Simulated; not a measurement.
# Si15Se (cell with a defect): what the fields show

Input file:

```
crystal:
  lattice:
    - [0.0, 5.46967665, -5.46967665]
    - [5.46967665, 5.46967665, 0.0]
    - [5.46967665, 0.0, -5.46967665]
  atoms:
    - { symbol: Se, position: [0.1201296797, 0.1373588537, 0.1274135131] }
    - { symbol: Si, position: [0.125, 0.625, 0.125] }
    - { symbol: Si, position: [0.625, 0.125, 0.125] }
    - { symbol: Si, position: [0.625, 0.625, 0.125] }
    - { symbol: Si, position: [0.125, 0.125, 0.625] }
    - { symbol: Si, position: [0.125, 0.625, 0.625] }
    - { symbol: Si, position: [0.625, 0.125, 0.625] }
    - { symbol: Si, position: [0.625, 0.625, 0.625] }
    - { symbol: Si, position: [0.2540451426, 0.7443680467, 0.2434722457] }
    - { symbol: Si, position: [0.2432682234, 0.2531735519, 0.2516205229] }
    - { symbol: Si, position: [0.75, 0.75, 0.25] }
    - { symbol: Si, position: [0.7399553015, 0.2440163514, 0.2503506619] }
    - { symbol: Si, position: [0.25, 0.75, 0.75] }
    - { symbol: Si, position: [0.253786282, 0.2519339534, 0.7423321951] }
    - { symbol: Si, position: [0.75, 0.75, 0.75] }
    - { symbol: Si, position: [0.75, 0.25, 0.75] }
  host:
    lattice:
      - [0.0, 2.734838325, 2.734838325]
      - [2.734838325, 0.0, 2.734838325]
      - [2.734838325, 2.734838325, 0.0]
    atoms:
      - { symbol: Si, position: [0.75, 0.75, 0.75] }
      - { symbol: Si, position: [0.5, 0.5, 0.5] }
basis:
  ecutwfc: 420
  xc_grid: 2
kpoints:
  mp_grid: { grid: [2, 2, 2], shift: [0.0, 0.0, 0.0] }
hamiltonian:
  xc: pbe
scf:
  occupations: { method: gaussian, width: 0.01 }
output:
  forces: true
  stress: false
  eigenvalues: true
  charged_corrections:
    defect_position: [0.125, 0.125, 0.125]
    epsilon: [[12.9813, 0.0, 0.0], [0.0, 12.9813, 0.0], [0.0, 0.0, 12.9813]]
  write_density: true
  write_potential: true
  elf: true
  volumetric_format: npy
relax:
  adjacent_minimum: "off"
  f_tol: 0.025
  max_steps: 45
```

Launched as:

```sh
dft run input.yaml --threads 2 --pin off --max-ram 5120MiB --backend cpu --events-out ev --progress --plain --runs-dir out
```

The fields are those of the relaxed geometry.

The calculation used DFT PBE, scalar-relativistic, plane waves, PAW.

In a PAW calculation such maps are meaningful between the atoms, not at the nuclei.

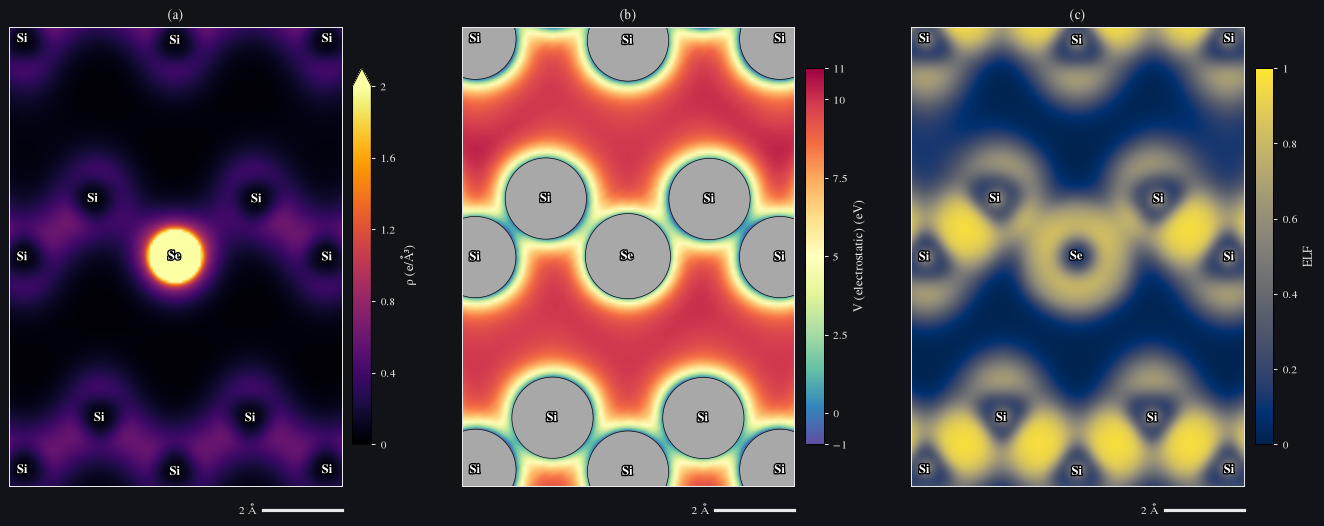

Figure 1. (a) valence pseudo-density; (b) electrostatic potential energy of an electron; (c) electron localisation function on the (011̄) plane of the calculation cell. Grey discs cover the atomic cores in the potential map.

> Interpret the plot.

The plane passes through Se and Si nuclei.
Si–Si (2.32 Å): the density is about 0.6 e/Å³ at the midpoint; the ELF peaks at about 0.95 between the atoms.
Si–Se (2.53 Å): ρ is about 0.46 e/Å³ halfway; the ELF peaks at about 0.80 between the atoms.
Si–Si (2.36 Å): ρ at the midpoint is about 0.57 e/Å³; the ELF peaks at about 0.95 between the atoms.
Between the atoms the lowest density in this plane is 0.02 e/Å³.
Outside the cores the potential energy rises away from the atoms and is highest about 2.2 Å from the nearest atoms; its zero is arbitrary.

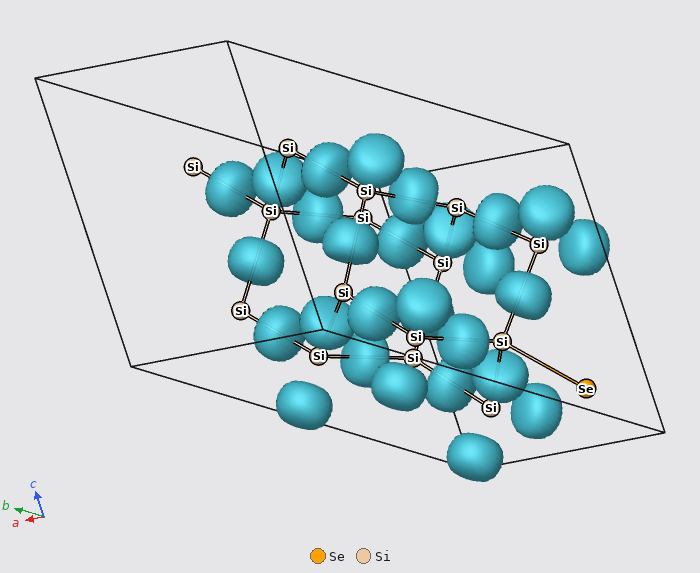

Figure 2. Isosurface of the electron localisation function at 0.85 (cyan), seen at an oblique angle. Core shells and regions of very low density are left out. Sticks mark near contacts.

> Identify the bonds, lone pairs and shells in this picture.

The ELF exceeds this value in 28 regions between bonded Si–Si atoms, counted in one cell of 16 atoms. Any copies at cell faces, edges or corners count once.

> Metal or insulator at this level of theory?

It has no gap at the Fermi level in this calculation.

Run time: a run of the PBE relaxation behind this (16 atoms in its input) needed 44 s of wall time on 2 threads of Arm Neoverse V1, with a peak memory of 0.66 GiB. The machine was shared with other jobs. The program was a development build.
